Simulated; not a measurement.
## Electronic structure of MoSe$_{2}$ (slab) in real space

```
CELL_PARAMETERS angstrom
3.28221 0.00000 0.00000
-1.64111 2.84248 0.00000
0.00000 0.00000 32.68319
ATOMIC_POSITIONS crystal
Se 0.33333 0.66667 0.44874
Mo 0.00000 0.00000 0.49999
Se 0.33333 0.66667 0.55124
```

Computed without spin polarisation.

Method: DFT PBE+D3(BJ), scalar-relativistic, plane waves, PAW.

The density is the valence pseudo-density of a PAW calculation; it isn't the true density close to the nuclei.

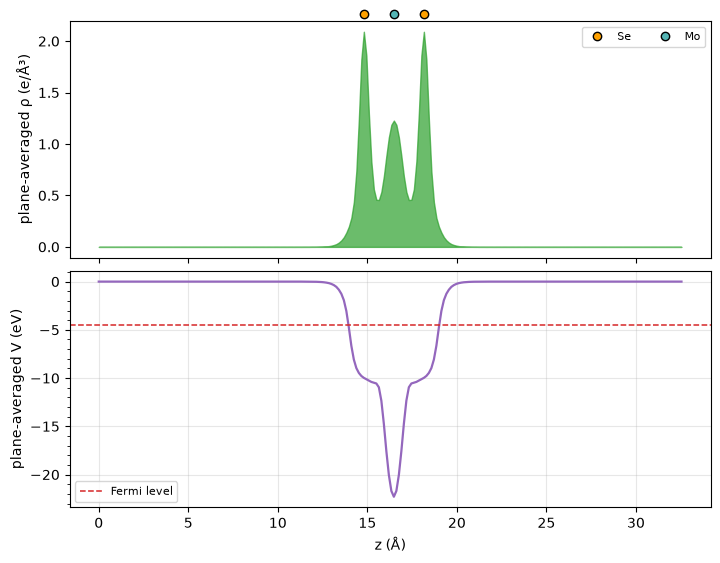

Figure 1. Plane average of the electrostatic potential energy of an electron and of the valence electron density across the slab. Circles mark the heights of the atoms.

### How far above the Fermi level of the calculation is the vacuum level?

4.5 eV. The slab has a gap, so the Fermi level lies inside it and this isn't a work function in the metallic sense.

### How thick is the slab, and how wide the vacuum?

The outermost nuclei are 3.4 Å apart, in 3 atomic planes; the empty part of the cell is 29.3 Å wide.

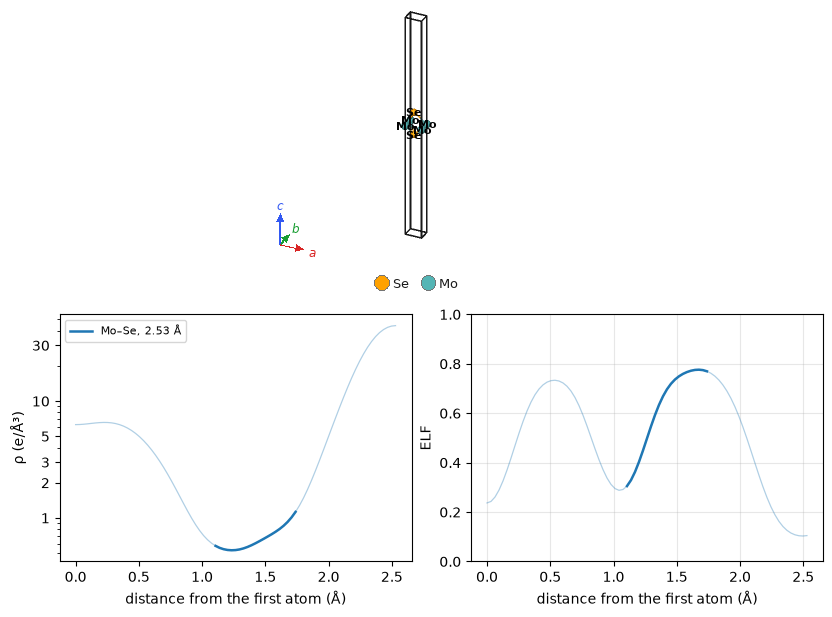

Figure 2. Valence charge density (pseudo) and ELF along straight lines between neighbouring atoms. Thin, pale parts lie inside the atomic spheres. The structure is drawn too.

### What can be read from the curves?

Mo–Se (2.53 Å): ρ is about 0.53 e/Å³ halfway; the ELF is about 0.50 at the midpoint.

Run time: a run of the PBE+D3(BJ) cell relaxation behind this (3 atoms in its input) took 6.3 s of wall time on 4 threads of AMD EPYC 9R45 (Zen 5), with a peak memory of 0.74 GiB. Launch command: `dft run input.yaml --threads 4 --pin off --max-ram 10240MiB --backend cpu --events-out ev --progress --plain --runs-dir out`. The host was shared, so the time is rough. The program was a development build.
